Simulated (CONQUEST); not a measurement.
# Energy of NbIr along an even scaling of the cell

System: NbIr (P4/mmm, 2 atoms in the cell).
Method: Kohn-Sham DFT of a periodic cell, PBEsol, PseudoDojo NC PBE, no spin polarisation (CONQUEST 1.3).

The 7 runs differ only in the geometry, by an even scaling of the cell at fixed fractional positions. The structure derives from an entry of the Crystallography Open Database.

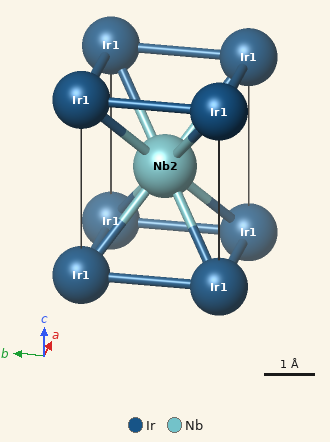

Figure 1. The structure of run 4 (ball-and-stick view of the cell of the calculation, seen at an oblique angle; atoms are numbered from 1 in the order of the input).

### Input of run 4
```
IO.Title NbIr
IO.Coordinates coords.dat
IO.FractionalAtomicCoords T
IO.Iprint 2
IO.Iprint_init 1
General.NumberOfSpecies 2
General.PseudopotentialType hamann
General.FunctionalType -116133
General.DifferentFunctional T
AtomMove.TypeOfRun static
AtomMove.FullStress T
Grid.PointsAlongX 32
Grid.PointsAlongY 32
Grid.PointsAlongZ 36
DM.SolutionMethod diagon
Diag.MPMesh T
Diag.GammaCentred T
Diag.MPMeshX 9
Diag.MPMeshY 9
Diag.MPMeshZ 7
Diag.kT 0.00183747
minE.SCTolerance 1e-6
SC.MaxIters 100
IO.AtomChargeOutput T
%block ChemicalSpeciesLabel
1 192.220 Ir
2 92.910 Nb
%endblock
```

Command:
```bash
OMP_NUM_THREADS=1 Conquest
```

Lattice vectors (Å) and fractional positions of run 4:
```
   2.850347    0.000000    0.000000
   0.000000    2.850347    0.000000
   0.000000    0.000000    3.861000
Ir  0.000000  0.000000  0.000000
Nb  0.500000  0.500000  0.500000
```

Run 3 has the same physical settings and fractional positions; its lattice vectors (Å) are:
```
   2.831217    0.000000    0.000000
   0.000000    2.831217    0.000000
   0.000000    0.000000    3.835086
```

### Results, with one run withheld

```csv
run,volume per atom (Å³),"free energy per atom, from the lowest run given (meV)",pressure (GPa)
1,14.743,64.77,22.05
2,15.057,29.50,14.37
3,15.371,?,?
4,15.684,0.00,1.47
5,15.998,2.37,−3.81
6,16.312,14.98,−9.02
7,16.625,37.47,−13.67
```

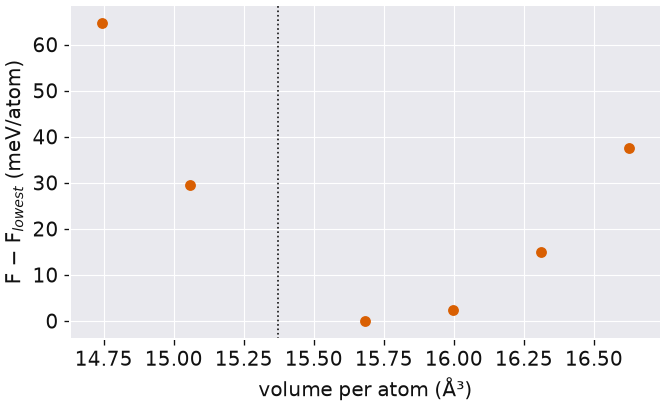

Figure 2. Free energy per atom of the runs given; the dotted line marks run 3.

What should run 3 give?

A cubic polynomial in V^(−2/3) (the Birch–Murnaghan form), fitted to the 6 runs given, misses them by at most 0.25 meV per atom. With x = V^(−2/3) − 0.15940 Å⁻², it reads F = −0.45081 + 870.87 x + 1.238e+06 x² − 4.7417e+05 x³ (meV per atom). At run 3 it gives 8.48 meV per atom, and the run itself gives 8.52. The slope of the fit gives a pressure −dF/dV of 7.53 GPa there, and the run prints 7.35 GPa. The two needn't agree exactly: the fit is approximate, and the printed stress is taken on a finite basis. The fit has its minimum at 15.765 Å³ per atom, where V d²F/dV² gives 283 GPa. Cell shape and fractional positions are held, so this is the stiffness under even scaling; the relaxed bulk modulus wasn't computed.

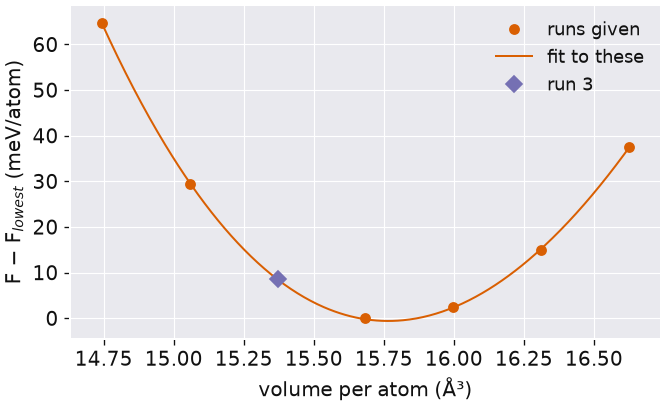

Figure 3. The fit and the withheld run.

### Some lines of the output (run 3)
```
[...]
          DFT Total Energy                 :      -177.201019616678025 Ha
          Free Energy (E-TS)               :      -177.202663798477090 Ha
          DFT Total Energy                 :      -177.201902939901487 Ha
          Free Energy (E-TS)               :      -177.202641288276283 Ha
          DFT Total Energy                 :      -177.202042474443573 Ha
          Free Energy (E-TS)               :      -177.202641469403488 Ha
          DFT Total Energy                 :      -177.202044357783308 Ha
          Free Energy (E-TS)               :      -177.202641149425801 Ha
          DFT Total Energy                 :      -177.202044150096469 Ha
          Free Energy (E-TS)               :      -177.202641544562113 Ha
          DFT Total Energy                 :      -177.202044685800701 Ha
      | Free Energy as E-TS      =      -177.202641544562113 Ha
      |* DFT total energy        =      -177.202044685800701 Ha
    force: Average pressure:      7.34618999 GPa
```

Notes: Further notes kept with the run: read_and_write: Functional in input file differs to pseudopotential but proceeding: -116133 101. Points of doubt noted for this run: potential of other functional. Spin–orbit coupling is left out, which matters for Ir. With a small basis of atomic orbitals these values can differ much from converged plane-wave results.

Cost: 7 timed runs behind this (PBEsol equation of state) took 62 to 66 s of wall time each (median 64 s), on one thread of AMD EPYC 9R45 (Zen 5). The hosts were shared, so the times are rough.
